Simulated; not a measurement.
System: MoTe₂, space group P-6m2 (No. 187), 3 atoms in the cell, relaxed with r2SCAN+rVV10; a = 3.537 Å, c = 7.827 Å (hexagonal axes). Starting point: r2SCAN, built-in PAW set, no spin polarisation, no spin-orbit coupling, 6×6×2 k mesh, 500 eV cutoff, fixed occupations. Many-body step: G0W0 with empty bands 137, screening cutoff 80 eV and frequency treatment contour deformation.

In r2SCAN the smallest gap over these k points is 1.14 eV, with direct gaps of 1.16 eV at H, 1.21 eV at K and 1.82 eV at (0.17, 0.17, 0.00).

> What does G0W0 give?

Over the k points that were corrected, the smallest gap goes from 1.14 eV in r2SCAN (H to K) to 1.33 eV in G0W0 (H to (0.17, 0.17, 0.00)), a change of +0.19 eV (+17 %). Counted from the valence top, the lowest empty level moves by +0.29 eV at H, +0.30 eV at K and +0.14 eV at (0.17, 0.17, 0.00); over the 13 points that were corrected the shifts run from +0.11 to +0.35 eV: a spread of 0.24 eV on a mean of 0.24 eV, so one scissor shift doesn't describe this level. Only two empty levels a point were corrected, so a higher one could drop under them. The top filled level also moves against the valence top, by −0.32 eV at (0.00, 0.17, 0.00). The quasiparticle weight (renormalisation factor) lies between 0.71 and 0.76 for the top filled and first empty levels.

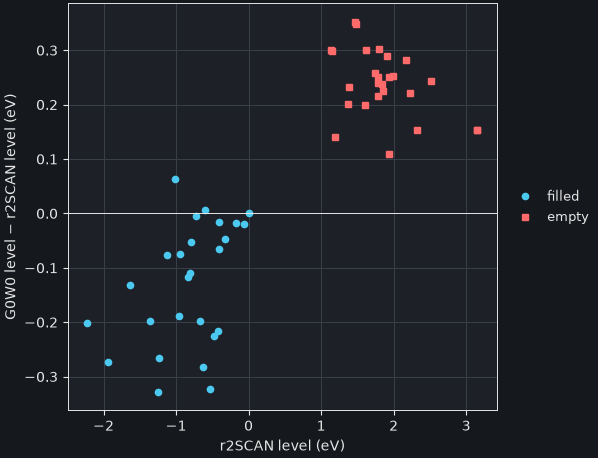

Change of each level from r2SCAN to G0W0 against its r2SCAN energy, both sets counted from their own valence top.

| k point | r2SCAN direct gap (eV) | G0W0 direct gap (eV) |
| --- | --- | --- |
| H | 1.16 | 1.45 |
| K | 1.21 | 1.53 |
| (0.17, 0.17, 0.00) | 1.82 | 2.06 |

Spin-orbit coupling is left out, which matters for Te and Mo. The k mesh is thin for GW. The PAW data sets were made with another functional. The usual form of MoTe2 is the layered 2H one (or 1T′). Bands, cutoffs and mesh are finite, so these values aren't at the basis limit.

Run time: the run behind this (3 atoms in its input) took 92 s of wall time on 2 threads of Arm Neoverse V2, with a peak memory of 0.66 GiB. Command: `dft run input.yaml --threads 2 --pin off --max-ram 3686MiB --backend cpu --events-out ev --progress --plain --runs-dir out`. The host was shared, so the time is rough. The program was a development build.
